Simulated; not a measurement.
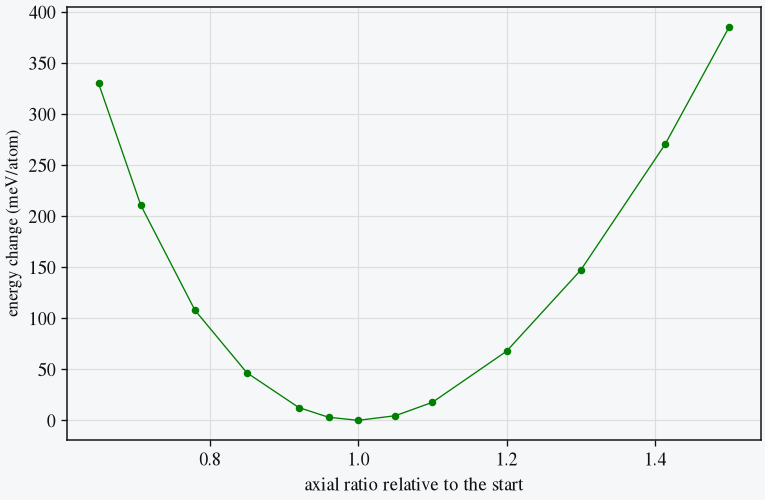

The plot gives the computed energy change against relative axial ratio.

Computed with an electronic-structure code: deformation of a crystal at fixed volume, lengths along the axis scaled against those across it, fractional coordinates fixed, by plane-wave density functional theory with PAW datasets, free energies less that of the undisturbed cell, pressure positive in compression; scalar-relativistic. Level: PBE, no spin polarisation.

For which of these solids was it computed?
A. ZrB, Fm-3m (No. 225), 12.6 Å³/atom, path trigonal
B. Li₂Se, Fm-3m (No. 225), 18.0 Å³/atom, path tetragonal
C. MgSe, Fm-3m (No. 225), 20.2 Å³/atom, path tetragonal

Answer. B, Li₂Se: energy change from 0 meV/atom to 385 meV/atom. The others give: ZrB, energy change from 0 meV/atom to 1302 meV/atom; MgSe, energy change from 0 meV/atom to 1402 meV/atom.

For Li₂Se, limits of the calculation: reference crystal is not relaxed.

For MgSe, limits of the calculation: reference crystal is not relaxed.

For ZrB, limits of the calculation: reference crystal is not relaxed.

Run times: 37 of the runs behind this (PBE single point; inputs of 2 to 3 atoms) needed 1.9 to 19 s of wall time each (median 3.6 s), on one thread of Arm Neoverse V1. The hosts were shared with other jobs. The program was a development build.
